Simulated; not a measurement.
System: MoS₂, space group P-3m1 (No. 164).

The given structure:
```
Mo S
1.0
     3.18410    0.00000    0.00000
    -1.59200    2.75750    0.00000
     0.00000    0.00000   21.69560
Mo S
2 4
Cartesian
  1.5921 0.9192 3.2478
  0.0000 1.8383 18.4478
  0.0000 1.8383 4.7991
  1.5921 0.9192 20.0012
  0.0000 1.8383 1.6944
  1.5921 0.9192 16.8965
```

Input of one of the runs behind the figure:
```
crystal:
  lattice:
    - [3.0455717369, 0.0, 0.0]
    - [-1.5227858684, 2.6375424932, 0.0]
    - [0.0, 0.0, 11.3818136506]
  atoms:
    - { symbol: Mo, position: [0.6666666667, 0.3333333333, 0.25] }
    - { symbol: Mo, position: [0.3333333333, 0.6666666667, 0.75] }
    - { symbol: S, position: [0.3333333333, 0.6666666667, 0.38328465] }
    - { symbol: S, position: [0.6666666667, 0.3333333333, 0.88328465] }
    - { symbol: S, position: [0.3333333333, 0.6666666667, 0.11671535] }
    - { symbol: S, position: [0.6666666667, 0.3333333333, 0.61671535] }
basis:
  ecutwfc: 500
kpoints:
  mp_grid: { grid: [12, 12, 4] }
hamiltonian:
  xc: r2scan
scf:
  occupations: { method: gaussian, width: 0.02 }
output:
  forces: true
  stress: true
  eigenvalues: true
relax:
  adjacent_minimum: "off"
  f_tol: 0.008
  max_steps: 50
  cell: { stress_tol: 0.08, p_target: 15.0 }
```

Command:
```bash
dft run input.yaml --threads 1 --pin off --max-ram 2560MiB --backend cpu --events-out ev --progress --plain --runs-dir out
```

Method: volume, enthalpy and cell of a crystal along a series of hydrostatic pressures at zero temperature, keeping its symmetry; changes are against the given cell; the k mesh follows the cell and the gap; plane waves with PAW datasets, Γ-centred k mesh. Level: r2SCAN, no spin polarisation.

wave cutoff 500 eV; occupations Gaussian; k mesh at zero pressure 12×12×2; smearing width at zero pressure 0.02 eV.

What does the calculation give for the volume change against applied pressure? The applied pressure takes the values 0, 3, 8, 15, 30, 60 GPa.

The volume change falls from 0.00 % at applied pressure 0 GPa to −60.40 % at 60 GPa.

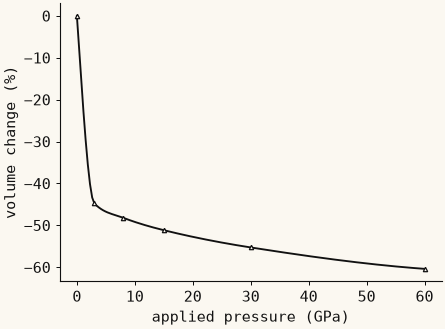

Keep in mind: a crossing between the sampled k points may be missed; the gap is small or closes, and spin-orbit coupling could change it; far from the equilibrium volume; narrow smearing for a metal; structure snapped to symmetry.

Time and hardware: 5 of the runs behind this (inputs of 6 atoms) took 1.8 to 12 min of wall time each (median 2 min), on one thread of Arm Neoverse V1. The hosts were shared, and the program was a development build.
